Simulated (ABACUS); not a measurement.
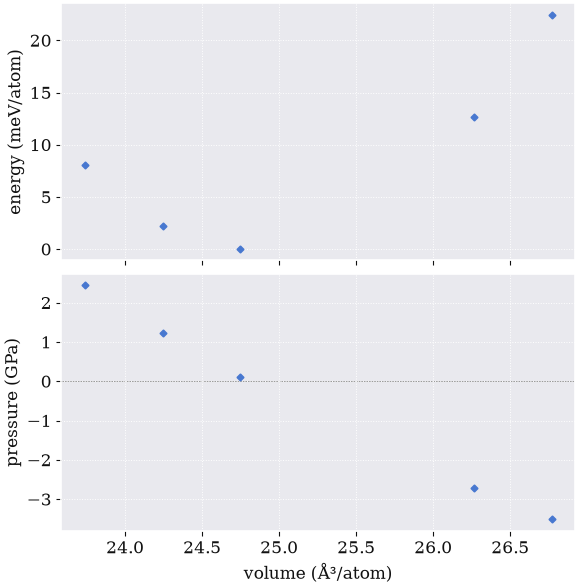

The figure shows the energy and pressure against volume for Sc, space group P4/nmm (No. 129).

Cell as given: a = 5.423 Å, b = 5.423 Å, c = 3.435 Å, α = 90.00°, β = 90.00°, γ = 90.00°; 4 atoms.

How it was computed, with ABACUS 3.10.1: DFT in plane waves or numerical atomic orbitals with pseudopotentials, no spin polarisation; energies at scaled volumes of the given cell, shape and fractions fixed, counted from the fit's minimum, third-order Birch-Murnaghan fit. Level: PBE.

| setting | value |
| --- | --- |
| k mesh | 5×5×8 |
| occupations | Fermi–Dirac |
| smearing width | 0.05 eV |
| potentials | PseudoDojo NC SR 0.4.1 PBE standard |
| wave cutoff | 1075 eV |
| density cutoff | 4299 eV |
| program settings | basis pw |

The points at volume 25.25 Å³/atom and 25.76 Å³/atom are left out of the plot. What values does the calculation give there?

| volume (Å³/atom) | energy (meV/atom) | pressure (GPa) |
| --- | --- | --- |
| 25.25 | 1.24 | −0.91 |
| 25.76 | 5.54 | −1.85 |

Limits of the calculation: the atomic fractions, and in a volume scan the shape, are frozen while scaling, which makes layered, chain and framework solids too stiff.

Time and hardware: 8 timed runs behind this (PBE equation of state; inputs of 4 atoms) took 48 s to 7.8 min of wall time each (median 73 s), on 4 MPI ranks of Intel Xeon Platinum 8259CL (Skylake/Cascade Lake). Launch command: `OMP_NUM_THREADS=1 mpirun -np 4 abacus > log`. The hosts were shared, so the times are rough.
